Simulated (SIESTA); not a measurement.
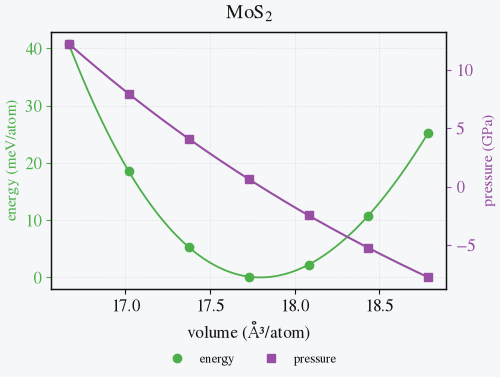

The picture above shows the energy and pressure against volume for MoS₂, space group R3m (No. 160).

Cell as given: a = 6.415 Å, b = 6.415 Å, c = 6.415 Å, α = 28.52°, β = 28.52°, γ = 28.52°; 3 atoms.

Computed with SIESTA 5.4.2: DFT in numerical atomic orbitals with pseudopotentials, no spin polarisation; energies at scaled volumes of the given cell, shape and fractions fixed, counted from the fit's minimum, third-order Birch-Murnaghan fit. Level: LDA.

k mesh 10×10×10; occupations Fermi–Dirac; smearing width 0.05 eV; potentials PseudoDojo 0.4 standard, converted to PSML, two zetas on semicore shells; program settings basis DZP, mesh cutoff 800 Ry.

Question: How stiff is the solid, and where is its volume at rest?

Answer: A third-order Birch–Murnaghan fit gives V0 = 17.80 Å³/atom, B0 = 161 GPa and B′ = 4.3.

Question: What does the pressure do across the range?

Answer: It falls from 12.23 GPa at volume 16.66 Å³/atom to −7.77 GPa at 18.79 Å³/atom, and changes sign near 17.80 Å³/atom.

Caveats: mulliken charges mean little with such far-reaching orbitals; the atomic fractions, and in a volume scan the shape, are frozen while scaling, which makes layered, chain and framework solids too stiff.

Wall time of the runs with 3 atoms in the input, where recorded: LDA single point (6 runs), 4 to 4.6 min each; LDA equation of state, 30 min. They ran on one thread of Intel Xeon 6975P-C (Granite Rapids). Each time covers all that its run computed. The hosts were shared with other jobs, which can slow a run.
